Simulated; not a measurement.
Read the following structure.

```
Ti Si
1.0
     3.53021    0.00000    0.00000
     0.00000   13.51856    0.00000
     0.00000    0.00000    3.56517
Ti Si
4 8
Direct
  0.50000 0.60304 0.75000
  0.00000 0.89696 0.25000
  0.00000 0.10304 0.75000
  0.50000 0.39696 0.25000
  0.50000 0.94069 0.75000
  0.00000 0.55931 0.25000
  0.00000 0.75026 0.75000
  0.50000 0.74974 0.25000
  0.00000 0.44069 0.75000
  0.50000 0.05931 0.25000
  0.50000 0.25026 0.75000
  0.00000 0.24974 0.25000
```

Q: Before looking at a picture, describe the arrangement of atoms.

A: Formula: TiSi2. Its lattice is base-centred orthorhombic, its space group Cmcm (No. 63). Content of the cell: 4 Ti, 8 Si (Z = 4). Ti is linked to ten Si at 2.58 to 2.82 Å. Si takes two kinds of site: 4c with six Ti and two Si (2.58 to 2.82 Å to Ti, 2.40 Å to Si); 4c with four Ti and four Si (2.66 to 2.67 Å to Ti, 2.51 Å to Si). Some metal-metal contacts may not be counted. The bonds build a three-dimensional framework.

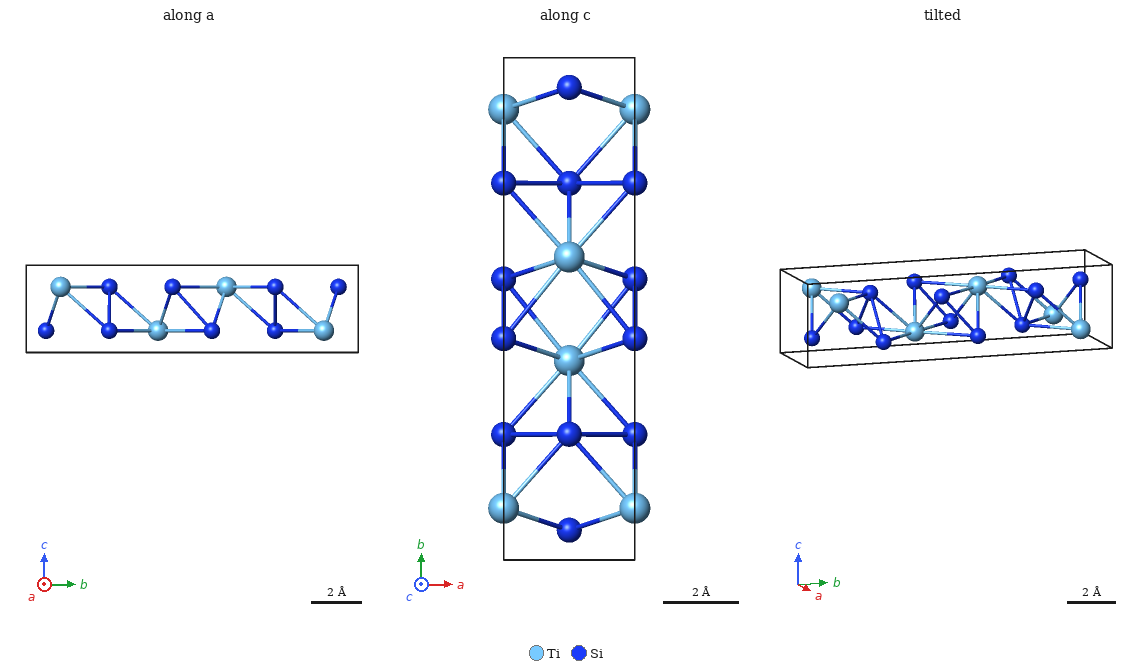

The image is a ball-and-stick drawing of a crystal, viewed along the a axis, along the c axis and slightly off an axis. The conventional unit cell is outlined; an atom on or near a face, edge or corner is repeated at each equivalent position.

Origin of the cell: a structure listed in the Materials Project. The atoms were relaxed in a fixed cell with the program, DFT, PBE, plane-wave PAW, scalar-relativistic.

The run behind this (6 atoms in its input) needed 77 s (wall time) on one thread of Arm Neoverse V2, with a peak memory of 0.6 GiB. Launch command: `dft run input.yaml --threads 1 --pin off --max-ram 3072MiB --backend cpu --events-out ev --progress --plain --runs-dir out`. The host was shared, so the time is rough. The program was a development build.
